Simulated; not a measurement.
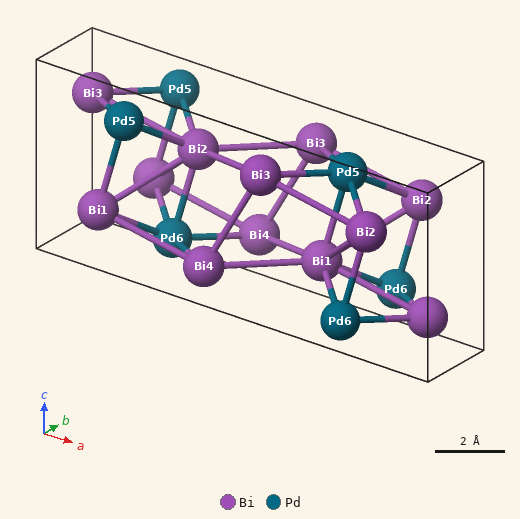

Fig. 1: The input geometry (ball-and-stick view of the cell 2 times as large as that of the calculation, set on its symmetry axes, seen slightly off an axis; atoms are numbered from 1 in the order of the input). An atom can appear more than once, as a periodic image.

# Band-structure calculation of Bi2Pd (part 1 of 2)

Bi2Pd (C2/m, 6 atoms in the cell), computed with DFT PBEsol, spin-orbit coupling, plane waves, PAW.

The structure derives from an entry of the Crystallography Open Database. Figures and captions count atoms from 1; the log counts them from 0 in places.

### Log
```
Engine: dft, x86_64-unknown-linux-gnu
Pseudopotentials: kind: paw_fr
Pseudopotential: Bi, paw_fr, valence charge 15, recommended cutoff 420 eV (normal), Bi.paw#standard-fr
Pseudopotential: Pd, paw_fr, valence charge 18, recommended cutoff 420 eV (normal), Pd.paw#standard-fr
Functional definition: PBEsol
  exchange = pbesol_x
  correlation = pbesol_c
non-collinear run that drives no moment, with spin-orbit: no starting moment large enough to seed its density (crystal.atoms[].spin), no starting occupations that ask for one, no magnetisation constraint and no magnetic field, so the semilocal B_xc is pinned to zero
Crystal: 6 atoms, lattice volume = 148.920 Å³
Basis set: ecut = 420 eV, 2897 PW (Γ), exchange–correlation on 90×90×80 points (8 copies of the dense FFT grid, shifted against one another)
Bands: 116, of which v1, the nominal top of the filled ones, is band 96 counted from 1 (95 counted from 0)
Symmetry: 4 space group operations + 4 with time reversal
Magnetic group: BNS 12.59 (UNI 66), of the structure as read, at distance tolerance 5.3e-5 Å
k-points: 172 of 600
Projection manifold: j_resolved (fully-relativistic pseudo-atomic orbitals)
Non-local potential: Bi, projectors of the file, l = 0: 2, l = 1: 4, l = 2: 4, l = 3: 4
Non-local potential: Pd, projectors of the file, l = 0: 2, l = 1: 4, l = 2: 4, l = 3: 2
PAW form: soft (Blöchl's): semilocal exchange-correlation on the pseudo side does not see the compensation charge
PAW frozen core: Bi, regenerated for the run's functional, and the local potential with it (the file was generated under x = pbe(κ = 0.804, μ = 0.2195149727645171), c = pbe(β = 0.06672455060314922))
PAW frozen core: Pd, regenerated for the run's functional, and the local potential with it (the file was generated under x = pbe(κ = 0.804, μ = 0.2195149727645171), c = pbe(β = 0.06672455060314922))
PAW one-centre angular grid: Bi, 590 points (default); XC on 64 Gauss nodes
PAW one-centre angular grid: Pd, 590 points (default); XC on 64 Gauss nodes
Initial density: superposition of atomic densities (chi_scale 0.1, normalization cell, long waves kept (reshape's long-wave potential 0.02 eV rms))
Initial wavefunctions: pseudopotential atomic-orbital guess
Functional: x = pbesol(κ = 0.804, μ = 0.12345679012345678), c = pbesol(β = 0.046)
SCF iter   1: F=—  HF=-62959.907907 eV  |F-HF|=—  |Δ(HF+E_count)|=         —  Δρ=1.85e-1  dr2=9.77e1  dr2_m=0.00e0 (ungated)  ethr=3.10e-3  |M|=0.00e0 ∫|m|=0.00e0 μB  |m|>n=0.0e0 m-floor=0.0e0 τ_xc=0.0e0  β_m=0.30  ⟨swp⟩=8.2  Hψ=49576  notcnv=0  defer=252
preconditioner: auto → Kerker (q_TF=auto, 2.536 Å⁻¹)  [metal: Δε(μ)=0.005 eV  Ē_g=17.237 eV  σ=0.100 eV  W_gap=0.03  n_scr=36 (ndim 8)  ℏωp=27.2 eV  f_vac=0.000  D(μ)=4.48/eV (n_scr^D=36)]
spin=Noncollinear: Kerker preconditioning applied to the charge; magnetization (m_x, m_y, m_z) channels mix plain (no charge-response kernel on spin).
SCF iter   2: F=—  HF=-62950.438425 eV  |F-HF|=—  |Δ(HF+E_count)|=    9.47e0  Δρ=2.62e-2  dr2=1.10e0  dr2_m=0.00e0 (ungated)  ethr=3.10e-3  |M|=0.00e0 ∫|m|=0.00e0 μB  |m|>n=0.0e0 m-floor=0.0e0 τ_xc=0.0e0  β_m=0.31  ⟨swp⟩=3.0  Hψ=21261  notcnv=0  defer=1924
SCF iter   3: F=—  HF=-62950.324168 eV  |F-HF|=—  |Δ(HF+E_count)|=   1.14e-1  Δρ=1.82e-2  dr2=3.42e-1  dr2_m=0.00e0 (ungated)  ethr=1.14e-3  |M|=0.00e0 ∫|m|=0.00e0 μB  |m|>n=0.0e0 m-floor=0.0e0 τ_xc=0.0e0  β_m=0.62  ⟨swp⟩=1.9  Hψ=12001  notcnv=0  defer=2056
SCF iter   4: F=—  HF=-62950.295345 eV  |F-HF|=—  |Δ(HF+E_count)|=   2.88e-2  Δρ=2.24e-3  dr2=6.82e-3  dr2_m=0.00e0 (ungated)  ethr=3.57e-4  |M|=0.00e0 ∫|m|=0.00e0 μB  |m|>n=0.0e0 m-floor=0.0e0 τ_xc=0.0e0  β_m=0.80  ⟨swp⟩=2.0  Hψ=17522  notcnv=0  defer=2074
SCF iter   5: F=—  HF=-62950.294939 eV  |F-HF|=—  |Δ(HF+E_count)|=   4.05e-4  Δρ=4.82e-4  dr2=4.91e-4  dr2_m=0.00e0 (ungated)  ethr=7.11e-6  |M|=0.00e0 ∫|m|=0.00e0 μB  |m|>n=0.0e0 m-floor=0.0e0 τ_xc=0.0e0  β_m=0.90  ⟨swp⟩=2.3  Hψ=16914  notcnv=0  defer=2080
SCF iter   6: F=—  HF=-62950.294890 eV  |F-HF|=—  |Δ(HF+E_count)|=   4.92e-5  Δρ=1.56e-4  dr2=1.01e-4  dr2_m=0.00e0 (ungated)  ethr=5.12e-7  |M|=0.00e0 ∫|m|=0.00e0 μB  |m|>n=0.0e0 m-floor=0.0e0 τ_xc=0.0e0  β_m=0.95  ⟨swp⟩=2.1  Hψ=11608  notcnv=0  defer=2080
SCF iter   7: F=—  HF=-62950.294868 eV  |F-HF|=—  |Δ(HF+E_count)|=   2.25e-5  Δρ=5.21e-5  dr2=1.11e-5  dr2_m=0.00e0 (ungated)  ethr=1.05e-7  |M|=0.00e0 ∫|m|=0.00e0 μB  |m|>n=0.0e0 m-floor=0.0e0 τ_xc=0.0e0  β_m=0.97  ⟨swp⟩=2.0  Hψ=11075  notcnv=0  defer=2080
SCF iter   8: F=—  HF=-62950.294898 eV  |F-HF|=—  |Δ(HF+E_count)|=   3.01e-5  Δρ=1.70e-5  dr2=1.30e-6  dr2_m=0.00e0 (ungated)  ethr=1.16e-8  |M|=0.00e0 ∫|m|=0.00e0 μB  |m|>n=0.0e0 m-floor=0.0e0 τ_xc=0.0e0  β_m=0.99  ⟨swp⟩=2.0  Hψ=11722  notcnv=0  defer=2084
SCF iter   9: F=—  HF=-62950.294897 eV  |F-HF|=—  |Δ(HF+E_count)|=   2.01e-7  Δρ=5.66e-6  dr2=1.05e-7  dr2_m=0.00e0 (ungated)  ethr=1.36e-9  |M|=0.00e0 ∫|m|=0.00e0 μB  |m|>n=0.0e0 m-floor=0.0e0 τ_xc=0.0e0  β_m=0.99  ⟨swp⟩=2.0  Hψ=12343  notcnv=0  defer=2084
SCF iter  10: F=-62950.294897 eV  HF=-62950.294897 eV  |F-HF|=5.35e-9  |Δ(HF+E_count)|=   1.13e-8  Δρ=1.91e-6  dr2=9.73e-9  dr2_m=0.00e0 (ungated)  ethr=1.04e-10  |M|=0.00e0 ∫|m|=0.00e0 μB  |m|>n=0.0e0 m-floor=0.0e0 τ_xc=0.0e0  ⟨swp⟩=17.1  Hψ=77136  notcnv=0
SCF 1 converged in 10 iterations: F = -62950.294897 eV  dr2 = 9.73e-9
  greatest PAW one-centre occupation: 0.999 electrons in one spin orbital (limit 2), on the Pd atom at site 5 (counted from 0), in its partial waves of l = 0
```

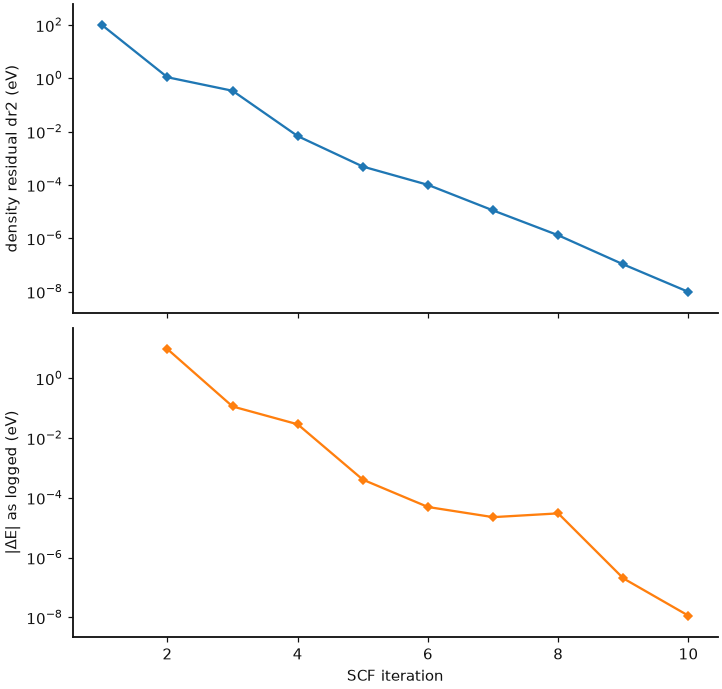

Fig. 2: Convergence of the self-consistent field: density residual dr2 and size of the energy change against the SCF iteration. The residual falls at every step.

```
NSCF: frozen V_eff on 94 k-points
SCF converged after 10 iterations
Magnetization: |M| = 0.0000 μB,  M = (+0.0000, +0.0000, +0.0000) μB
Absolute magnetization: 0.0000 μB (∫|m|)
  site 0: m = (+0.0000, +0.0000, +0.0000) μB, |m| = 0.0000 μB  (R = 1.17 Å)
  site 1: m = (+0.0000, +0.0000, +0.0000) μB, |m| = 0.0000 μB  (R = 1.17 Å)
  site 2: m = (+0.0000, +0.0000, +0.0000) μB, |m| = 0.0000 μB  (R = 1.17 Å)
  site 3: m = (+0.0000, +0.0000, +0.0000) μB, |m| = 0.0000 μB  (R = 1.17 Å)
  site 4: m = (+0.0000, +0.0000, +0.0000) μB, |m| = 0.0000 μB  (R = 1.17 Å)
  site 5: m = (+0.0000, +0.0000, +0.0000) μB, |m| = 0.0000 μB  (R = 1.17 Å)
Free energy (F): -62950.294897 eV
Harris-Foulkes:  -62950.294897 eV  (|F-HF|=5.35e-9)
Internal energy: -62950.282417 eV  (E = F + TS)
E sigma→0 (E₀):  -62950.288657 eV
Entropy (-TS):   -0.012481 eV (-2.080 meV/atom)
Fermi energy:    13.622800 eV
--- Per-component energies (eV) ---
  E_band       = -714.142980
  E_kinetic    = 2250.289676
  E_local      = -11310.088993  (includes V_loc(G=0)·N_el)
  E_nonlocal   = 2689.796156
  E_hartree    = 4238.388365
  E_xc         = -940.630069
  E_vxc        = -1003.593040  (∫ρ·V_xc dr)
  E_paw        = -49580.660240  (= ΣΔE_a)
  E_vpaw       = -1817.328627  (= ΣTr[D̂ρ^β])
  E_aug_tail   = -0.001192  (compensation charges beyond the density's cutoff)
  E_ewald      = -10298.393568
  E_core_change = 1.017448  (= ΣΔE_core)
  E_smearing   = -0.012481  (= −TS)
  E_closure    = 0.000000  (closes the sum)
  Σ components = -62950.294897   (vs F -62950.294897, Δ=0.00e0)
--- Forces (eV/Å), atoms counted from 1 ---
  atom   1  Bi     0.00705313     0.00000000    -0.00644579
  atom   2  Bi    -0.00705313    -0.00000000     0.00644579
  atom   3  Bi     0.00237062    -0.00000000    -0.00225864
  atom   4  Bi    -0.00237062     0.00000000     0.00225864
  atom   5  Pd     0.04483845     0.00000000    -0.03449821
  atom   6  Pd    -0.04483845    -0.00000000     0.03449821
  max |Σ_I F_I| component: 6.94e-18 eV/Å
--- Stress (GPa, compression-positive) ---
        0.813219      -0.000000       0.090016
       -0.000000       0.735618       0.000000
        0.090016       0.000000       0.745222
  P = ⅓ Tr σ = 0.7647 GPa (7.647 kbar)
--- Band table (eV; the first three rows and the last of 172) ---
  k-point 0: bands = ["-70.8740", "-70.8740", "-70.8612", "-70.8612", "-39.7772", "-39.7772", "-39.7406", "-39.7406", "-35.3296", "-35.3296", "-35.2640", "-35.2640", "-35.2564", "-35.2564", "-35.2391", "-35.2391", "-10.6451", "-10.6451", "-10.6246", "-10.6246", "-10.6231", "-10.6231", "-10.6208", "-10.6208", "-10.5661", "-10.5661", "-10.5394", "-10.5394", "-10.5271", "-10.5271", "-10.5255", "-10.5255", "-7.6837", "-7.6837", "-7.6671", "-7.6671", "-7.6451", "-7.6451", "-7.6326", "-7.6326", "-7.6320", "-7.6320", "-7.6165", "-7.6165", "-7.6043", "-7.6043", "-7.5682", "-7.5682", "-7.5460", "-7.5460", "-7.5257", "-7.5257", "-7.5154", "-7.5154", "-7.5145", "-7.5145", "0.5922", "0.5922", "3.3163", "3.3163", "3.5625", "3.5625", "3.5697", "3.5697", "8.3436", "8.3436", "8.7946", "8.7946", "8.8030", "8.8030", "9.2893", "9.2893", "9.5865", "9.5865", "9.6117", "9.6117", "10.2826", "10.2826", "10.8662", "10.8662", "11.0477", "11.0477", "11.2900", "11.2900", "11.3914", "11.3914", "11.4798", "11.4798", "11.7419", "11.7419", "12.3192", "12.3192", "13.5078", "13.5078", "13.5772", "13.5772", "14.2330", "14.2330", "15.1685", "15.1685", "15.6519", "15.6519", "16.5945", "16.5945", "17.2067", "17.2067", "17.8078", "17.8078", "18.2168", "18.2168", "18.3061", "18.3061", "18.6435", "18.6435", "20.2364", "20.2364"]
```

Cost: a run of the PBEsol single point with spin-orbit coupling behind this (6 atoms in its input) took 3.9 min on 4 threads of AMD EPYC 9R14 (Zen 4), with a peak memory of 4 GiB. Launch command: `dft run input.yaml --threads 4 --pin off --max-ram 10240MiB --backend cpu --events-out ev --progress --plain --runs-dir out`. The host was shared, and the program was a development build.
